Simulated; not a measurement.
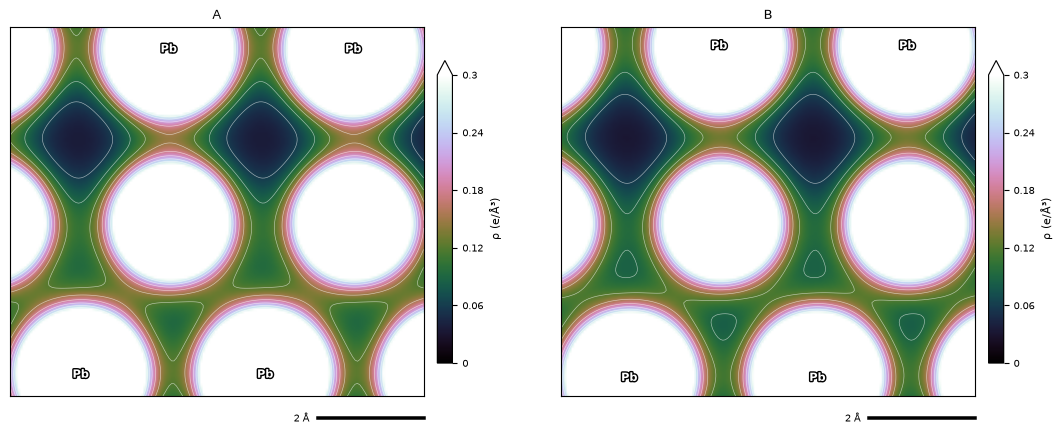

Pb. The valence pseudo-density of two cells that differ in size, on the (100) plane of each (indices in the axes of the calculation cell), at one length scale and on one colour scale: B has 33.7 Å³ an atom and A 31.8.

Space group C2/m; a cell that goes back to a database of computed crystals (as listed there, or changed since), not necessarily the ambient phase.

Method: Kohn-Sham DFT of a periodic cell, LDA, built-in PAW.

Core electrons are frozen (PAW), and the valence fields are smoothed inside the atomic spheres.

Q: What changes from the larger cell to the smaller?

A: From the larger cell to the smaller, one Pb–Pb contact goes from 3.55 to 3.48 Å, and the density at its midpoint from 0.11 to 0.12 e/Å³; the pressure goes from −4.4 to −2.5 GPa.

Of two timed runs behind this (LDA single point; inputs of 2 atoms), the shorter took 8.2 s of wall time and the longer 8.7 s, on 2 threads of Intel Xeon at 2.5 GHz (Skylake/Cascade Lake). The hosts were shared, so the times are rough. The program was a development build.
